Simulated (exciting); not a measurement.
## Yb: 7 runs along one coordinate

System: Yb (1 atom in the cell).
Method: Kohn-Sham DFT of a periodic cell, PBE, all-electron LAPW+lo, shipped species files, spin-polarised (exciting sodium).

The 7 runs differ only in the geometry, by an even scaling of the cell at fixed fractional positions. The structure derives from a Materials Project entry.

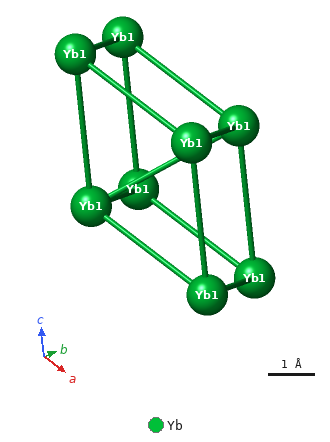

Figure 1. The structure of run 4 (ball-and-stick view of the cell of the calculation, seen slightly off an axis; atoms are numbered from 1 in the order of the input).

### Input of run 4
```
<input>
  <title>Yb</title>
  <structure speciespath="./" tshift="false">
    <crystal scale="1">
      <basevect>-4.065713631788 4.065713631788 4.065713631788</basevect>
      <basevect>4.065713631788 -4.065713631788 4.065713631788</basevect>
      <basevect>4.065713631788 4.065713631788 -4.065713631788</basevect>
    </crystal>
    <species speciesfile="Yb.xml" rmt="2.29">
      <atom coord="0.000000000000 0.000000000000 0.000000000000" bfcmt="0 0 -8"/>
    </species>
  </structure>
  <groundstate do="fromscratch" ngridk="9 9 9" rgkmax="8.5" gmaxvr="14" lmaxapw="10" lmaxmat="10" lmaxvr="8" xctype="GGA_PBE" stype="Fermi Dirac" swidth="0.00183747" nempty="22" ValenceRelativity="iora*" epsengy="1e-06" epspot="1e-06" maxscl="120" tforce="true" outputlevel="normal">
    <spin reducebf="0.5"/>
  </groundstate>
  <properties>
    <chargedensityplot>
      <plot3d>
        <box grid="19 19 19">
          <origin coord="0 0 0"/>
          <point coord="1 0 0"/>
          <point coord="0 1 0"/>
          <point coord="0 0 1"/>
        </box>
      </plot3d>
    </chargedensityplot>
    <elfplot>
      <plot3d>
        <box grid="19 19 19">
          <origin coord="0 0 0"/>
          <point coord="1 0 0"/>
          <point coord="0 1 0"/>
          <point coord="0 0 1"/>
        </box>
      </plot3d>
    </elfplot>
    <exccplot>
      <plot3d>
        <box grid="19 19 19">
          <origin coord="0 0 0"/>
          <point coord="1 0 0"/>
          <point coord="0 1 0"/>
          <point coord="0 0 1"/>
        </box>
      </plot3d>
    </exccplot>
  </properties>
</input>
```

Command:
```bash
OMP_NUM_THREADS=1 exciting_smp
```

Lattice vectors (Å) and fractional positions of run 4:
```
  -2.151483    2.151483    2.151483
   2.151483   -2.151483    2.151483
   2.151483    2.151483   -2.151483
Yb  0.000000  0.000000  0.000000
```

Run 5 has the same physical settings and fractional positions; its lattice vectors (Å) are:
```
  -2.165732    2.165732    2.165732
   2.165732   -2.165732    2.165732
   2.165732    2.165732   -2.165732
```

### Results, with one run withheld

| run | volume per atom (Å³) | free energy per atom, from the lowest run given (meV) |
| --- | --- | --- |
| 1 | 37.446 | 0.00 |
| 2 | 38.242 | 6.49 |
| 3 | 39.039 | 17.26 |
| 4 | 39.836 | 27.94 |
| 5 | 40.633 | ? |
| 6 | 41.429 | 52.03 |
| 7 | 42.226 | 66.73 |

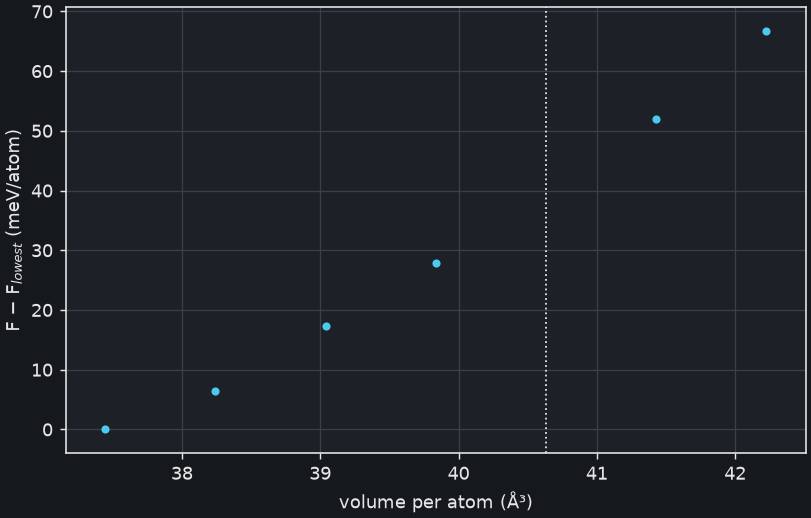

Figure 2. Free energy per atom of the runs given; the dotted line marks run 5.

Fit the runs given and predict run 5.

A cubic polynomial in V^(−2/3) (the Birch–Murnaghan form), fitted to the 6 runs given, misses them by at most 0.87 meV per atom. With x = V^(−2/3) − 0.08601 Å⁻², it reads F = 24.856 − 9694.4 x + 6.1128e+05 x² + 9.7816e+06 x³ (meV per atom). At run 5 it gives 39.62 meV per atom, and the run itself gives 39.98. The fit has no minimum inside this range.

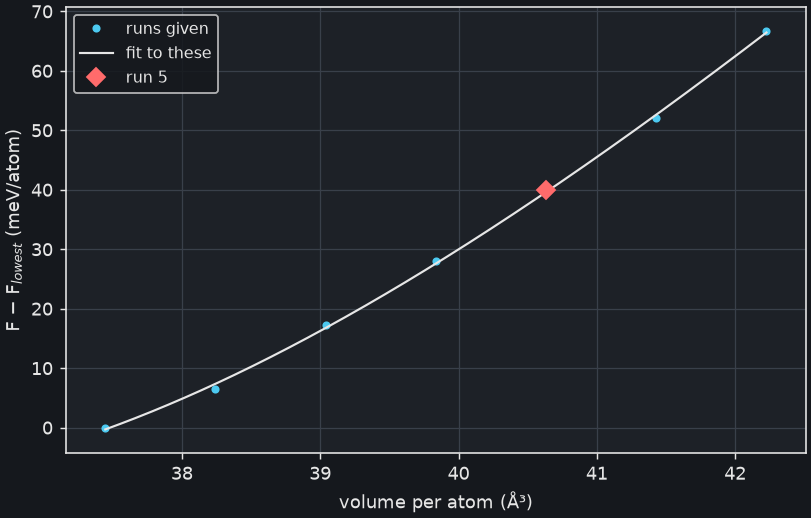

Figure 3. The fit and the withheld run.

### Some lines of the output (run 5)
```
[...]
 Total energy                               :    -14075.92443419
 DOS at Fermi energy (states/Ha/cell)       :        34.91055162
 Absolute change in total energy   (target) :  0.564851E-06  ( 0.100000E-05)
 Total energy                               :    -14075.92443278
 DOS at Fermi energy (states/Ha/cell)       :        34.91055304
 Absolute change in total energy   (target) :  0.141074E-05  ( 0.100000E-05)
 Total energy                               :    -14075.92443276
 DOS at Fermi energy (states/Ha/cell)       :        34.91055208
 Absolute change in total energy   (target) :  0.220589E-07  ( 0.100000E-05)
 Total energy                               :    -14075.92443283
 DOS at Fermi energy (states/Ha/cell)       :        34.91055225
 Absolute change in total energy   (target) :  0.716063E-07  ( 0.100000E-05)
 Total energy                               :    -14075.92443163
 DOS at Fermi energy (states/Ha/cell)       :        34.91055429
```

Notes: Points of doubt noted for this run: forces with spin.

Wall time of the runs: PBE equation of state (6 runs), 82 s to 2 min each; PBE single point, 2.4 min. They ran on one thread of Intel Xeon 6975P-C (Granite Rapids). This isn't a like-for-like benchmark. The hosts were shared with other jobs.
